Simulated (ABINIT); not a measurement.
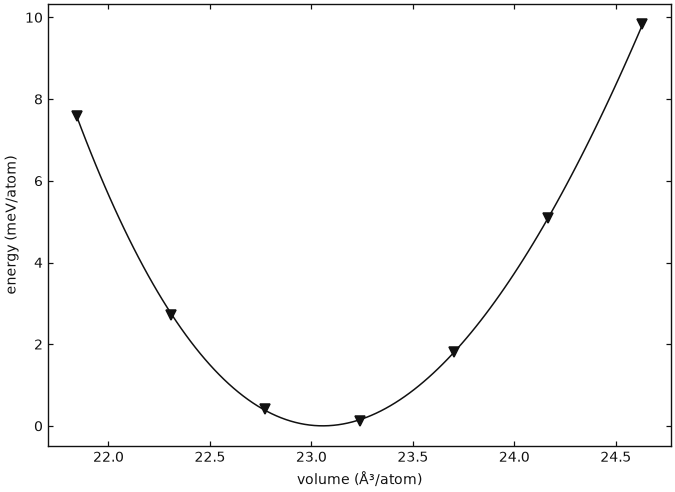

The picture above shows the energy against volume for Mg, space group P6_3/mmc (No. 194).

Cell as given: a = 3.209 Å, b = 3.209 Å, c = 5.210 Å, α = 90.00°, β = 90.00°, γ = 120.00°; 2 atoms.

Method: plane-wave DFT, no spin polarisation; energies at scaled volumes of the given cell, shape and fractions fixed, counted from the fit's minimum, third-order Birch-Murnaghan fit (ABINIT 10.8.3). Level: BP86.

```tsv
setting	value
k mesh	10×10×5
occupations	Fermi–Dirac
smearing width	0.05 eV
potentials	JTH PAW PBE v2.0
wave cutoff	517 eV
program settings	ecut fine grid 1034.03 eV
```

The numbers behind the figure:

```csv
volume (Å³/atom),energy (meV/atom)
21.84,7.59
22.31,2.72
22.77,0.42
23.24,0.13
23.70,1.80
24.17,5.09
24.63,9.83
```

Keep in mind: pressures at fixed basis lie under the slope of the energies; the atomic fractions, and in a volume scan the shape, are frozen while scaling, which makes layered, chain and framework solids too stiff.

Timing: the BP86 equation of state behind this (2 atoms in its input) needed 1.8 min of wall time on one thread of Arm Neoverse V1. The command was `abinit run.abi > log 2>&1`. The host was shared with other jobs, which can slow a run.
